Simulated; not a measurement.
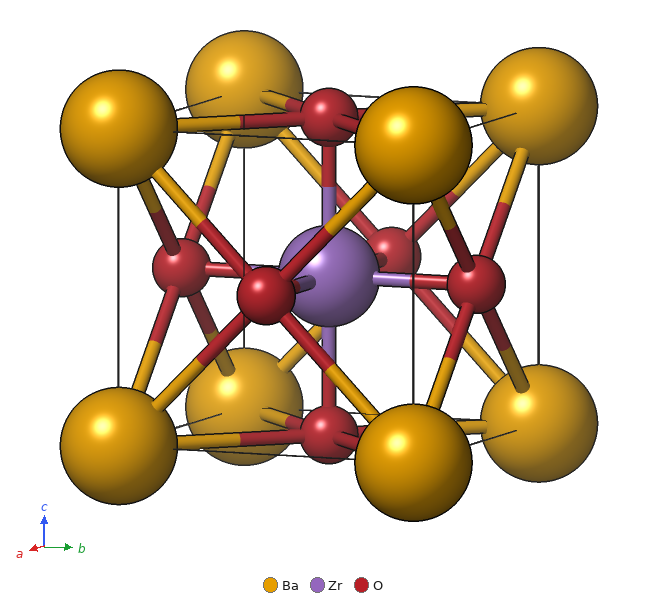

An orthographic ball-and-stick view of the structure, slightly off an axis. The frame is the conventional unit cell; atoms at its boundary are shown with their periodic copies.

BaZrO$_{3}$, cubic perovskite, space group Pm-3m (No. 221), a = 4.205 Å, b = 4.205 Å, c = 4.205 Å, α = 90.00°, β = 90.00°, γ = 90.00°. Its origin is a structure as deposited in the Crystallography Open Database. Earlier steps of the study may have refined or changed the cell and positions. It went into a calculation with the program.

This one geometry was computed with an electronic-structure code (DFT, plane waves, PAW) at six levels of theory: r2SCAN, PBE, PBE0, r2SCANh, LDA and PBE with spin-orbit coupling. It was relaxed beforehand with r2SCAN.

Question: Which level gives the highest pressure at this volume, and what does that say about its equilibrium volume?

Answer: Highest: PBE (2.4 GPa) and PBE with spin-orbit coupling (2.4 GPa), which points to the largest equilibrium volume. Lowest, with the smallest volume: LDA (-6.7 GPa). Levels within 0.5 GPa of each other can't be told apart.

Question: How does the band gap change with the level of theory?

Answer: LDA: a gap of 3.11 eV, indirect; PBE with spin-orbit coupling: a gap of 3.19 eV, indirect; PBE: a gap of 3.22 eV, indirect; r2SCAN: a gap of 3.73 eV, indirect; r2SCANh: a gap of 4.55 eV, indirect; PBE0: a gap of 5.44 eV, indirect.

Question: Collect the results in a table.

Answer:
| level | cutoff (eV) | k-mesh of the run's cell | gap (eV) | pressure (GPa) |
| --- | --- | --- | --- | --- |
| r2SCAN | 500 | 6×6×6 | 3.73 | 0.0 |
| PBE | 420 | 6×6×6 | 3.22 | 2.4 |
| PBE0 | 420 | 4×4×4 | 5.44 | -1.5 |
| r2SCANh | 500 | 4×4×4 | 4.55 | -1.1 |
| LDA | 420 | 6×6×6 | 3.11 | -6.7 |
| PBE with spin-orbit coupling | 420 | 6×6×6 | 3.19 | 2.4 |

Gaps are taken on the k-mesh or band path of each run.

Timing: 6 timed runs behind this (inputs of 5 atoms) took 1.4 to 20 s of wall time each (median 3.4 s), on 2 threads of AMD EPYC 7R13 (Zen 3), plus one NVIDIA H100 GPU for 3 of the runs. Among them: LDA single point, 1.4 s on 2 threads; PBE band structure, 2 s on 2 threads; r2SCAN single point, 3.7 s on 2 threads; PBE0 single point, 18 s on one NVIDIA H100 GPU, with 2 threads; r2SCANh single point, 20 s on one NVIDIA H100 GPU, with 2 threads. Each time covers all that its run computed. The hosts were shared with other jobs. The program was a development build.
